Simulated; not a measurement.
SnBi₂Te₄

Input file:

```
crystal:
  lattice:
    - [2.1973383339, 1.2814483622, 14.4552913505]
    - [-2.1973383339, 1.2814483622, 14.4552913505]
    - [0.0, -2.5628967244, 14.4552913505]
  atoms:
    - { symbol: Bi, position: [0.42366433, 0.42366433, 0.42366433] }
    - { symbol: Bi, position: [0.57633567, 0.57633567, 0.57633567] }
    - { symbol: Te, position: [0.12938453, 0.12938453, 0.12938453] }
    - { symbol: Te, position: [0.29045702, 0.29045702, 0.29045702] }
    - { symbol: Te, position: [0.70954298, 0.70954298, 0.70954298] }
    - { symbol: Te, position: [0.87061547, 0.87061547, 0.87061547] }
    - { symbol: Sn, position: [0.0, 0.0, 0.0] }
hamiltonian:
  xc: pbe
  pseudopotentials: { kind: paw }
kpoints:
  mp_grid: { grid: [5, 5, 5] }
scf:
  occupations: { method: fermi_dirac, width: 0.05 }
output:
  forces: true
  stress: true
  eigenvalues: true
  write_density: true
  write_potential: true
  elf: true
  volumetric_format: npy
```

Command:

```sh
dft run input.yaml --threads 4 --pin off --max-ram 11264MiB --backend cpu --events-out ev --progress --plain --runs-dir out
```

Below, planes, directions and counts refer to the conventional cell (a = 7.69 Å, b = 4.39 Å, c = 14.68 Å, α = 90.00°, β = 100.05°, γ = 90.00°).

Space group C2/m; a cell that goes back to a database of computed crystals (as listed there, or changed since), not necessarily the ambient phase.

Method: Kohn-Sham DFT of a periodic cell, PBE, built-in PAW.

Q: What can the converged valence pseudo-density and electron localisation function tell about the bonding?

A: Bi–Te (3.07 Å): ρ is about 0.29 e/Å³ halfway; the ELF peaks at about 0.65 in the valence shell of Te, 1.3 Å from its nucleus, and drops to about 0.35 between the two atoms.
Sn–Te (3.17 Å): ρ is about 0.22 e/Å³ halfway; the ELF peaks at about 0.65 in the valence shell of Te, 1.3 Å from its nucleus, and drops to about 0.30 between the two atoms.

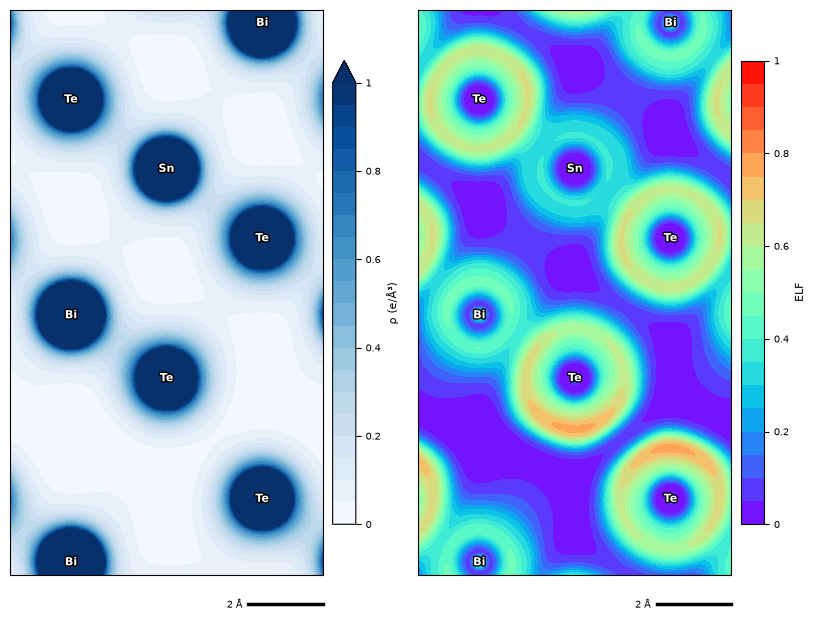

Computed valence pseudo-density and electron localisation function on the (010) plane of the conventional cell, in this order. 

Timing: the PBE single point behind this (7 atoms in its input) needed 18 s of wall time on 4 threads of Arm Neoverse V1, with a peak memory of 0.92 GiB. The host was shared, so the time is rough. The program was a development build.
